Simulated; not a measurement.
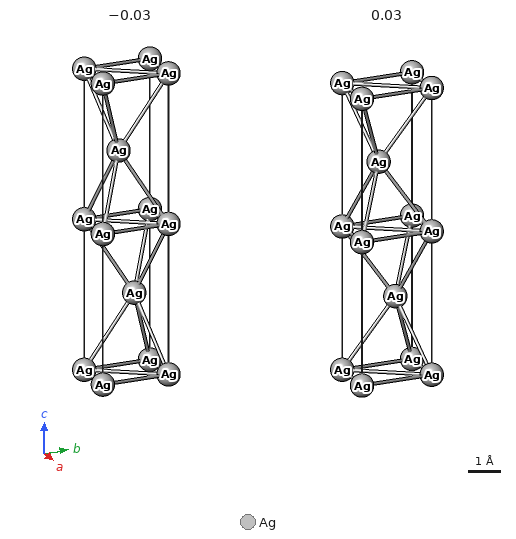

Crystalline Ag (set up in P6_3/mmc), under biaxial strain in the a–b plane (c relaxed, atoms fixed by symmetry), with energies (extrapolated to zero smearing) counted from the relaxed crystal, which is the row at zero. The picture shows the first and the last member. Style: ball-and-stick. Shown: the cell of the calculation, slightly off an axis.

Computed with an electronic-structure code: DFT PBE, scalar-relativistic, plane waves, PAW. Settings: plane-wave cutoff 420 eV; k-point mesh 24 × 24 × 6; occupations gaussian; smearing width 0.1 eV; no spin polarisation; force threshold 0.008 eV/Å.

```json
{"strain": "−0.03", "energy (meV/atom)": "17.95", "a (Å)": "2.846", "c (Å)": "9.822"}
{"strain": "−0.02", "energy (meV/atom)": "7.27", "a (Å)": "2.876", "c (Å)": "9.744"}
{"strain": "−0.01", "energy (meV/atom)": "1.62", "a (Å)": "2.905", "c (Å)": "9.665"}
{"strain": "0.0", "energy (meV/atom)": "0.00", "a (Å)": "2.934", "c (Å)": "9.583"}
{"strain": "0.01", "energy (meV/atom)": "?", "a (Å)": "?", "c (Å)": "?"}
{"strain": "0.02", "energy (meV/atom)": "7.70", "a (Å)": "2.993", "c (Å)": "9.442"}
{"strain": "0.03", "energy (meV/atom)": "15.54", "a (Å)": "3.022", "c (Å)": "9.353"}
```

Fill in the missing row.

A parabola through three neighbouring rows (0.0, 0.02, 0.03) gives, with Lagrange weights, (0.3333)(0.00) + (1.0000)(7.70) + (−0.3333)(15.54) = 2.52 meV/atom. The calculation gives 2.17 meV/atom (a = 2.964 Å, c = 9.518 Å). The estimate is 0.35 meV/atom too high. From the first member to the last: Ag–Ag 2.846 → 3.022 Å, Ag–Ag 2.955 → 2.918 Å.

The whole series:

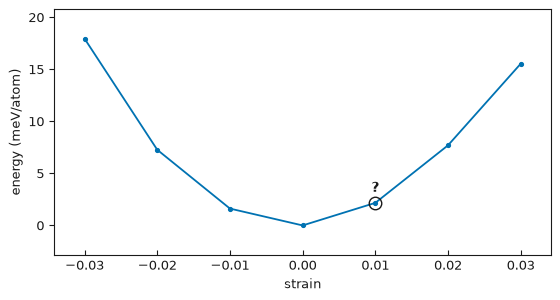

Wall times with 4 atoms in the input, where recorded: PBE single point, 18 s; PBE cell relaxation (6 runs), 76 to 99 s each. They ran on one thread of Intel Xeon Platinum 8488C (Sapphire Rapids). Launch command: `dft run input.yaml --threads 1 --pin off --max-ram 2560MiB --backend cpu --events-out ev --progress --plain --runs-dir out`. Each time covers all that its run computed. The hosts were shared with other jobs. The program was a development build.
